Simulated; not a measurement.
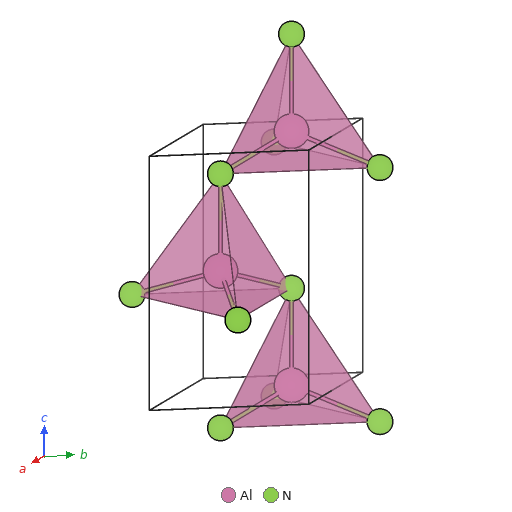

System: AlN, space group P6_3mc (No. 186). The picture shows the conventional cell.

The given structure:
```cif
data_structure
_symmetry_space_group_name_H-M 'P 1'
_symmetry_Int_Tables_number 1
_cell_length_a 3.1138
_cell_length_b 3.1138
_cell_length_c 4.9837
_cell_angle_alpha 90.000
_cell_angle_beta 90.000
_cell_angle_gamma 120.000
_cell_volume 41.85
loop_
_atom_site_label
_atom_site_type_symbol
_atom_site_fract_x
_atom_site_fract_y
_atom_site_fract_z
_atom_site_occupancy
Al1 Al 0.33333 0.66667 0.99901 1
Al2 Al 0.66667 0.33333 0.49901 1
N1 N 0.33333 0.66667 0.38099 1
N2 N 0.66667 0.33333 0.88099 1
```

Calculation: perturbation theory at the zone centre of a relaxed insulator, optical modes (intensities summed over a level), dielectric tensors and Born charges, a negative frequency is imaginary, spin-unpolarised plane waves. Level: PBEsol.

- periodic directions: 3
- potentials: PAW
- wave cutoff: 420 eV
- k mesh: 9×9×4

Describe the result: the infrared spectrum of the zone-centre phonons.

The strongest infrared line is at 662.2 cm⁻¹, followed by 605.3 (57 % of it).

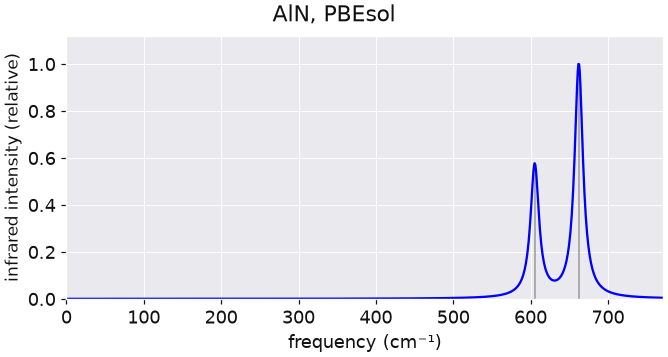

Lines are broadened by Lorentzians of 13 cm⁻¹ full width; the spectrum is scaled to its strongest line. These are zero-field (TO) frequencies; inactive modes don't show.

Limits of the calculation: response not fully shown to be converged on the k mesh.

Run time: the PBEsol phonon run behind this needed 11 s (wall time) on 2 threads of AMD EPYC 9R45 (Zen 5). The command was `dft run input.yaml --threads 2 --pin off --max-ram 2211MiB --backend cpu --events-out ev --progress --plain --runs-dir out`. The host was shared, and the program was a development build.
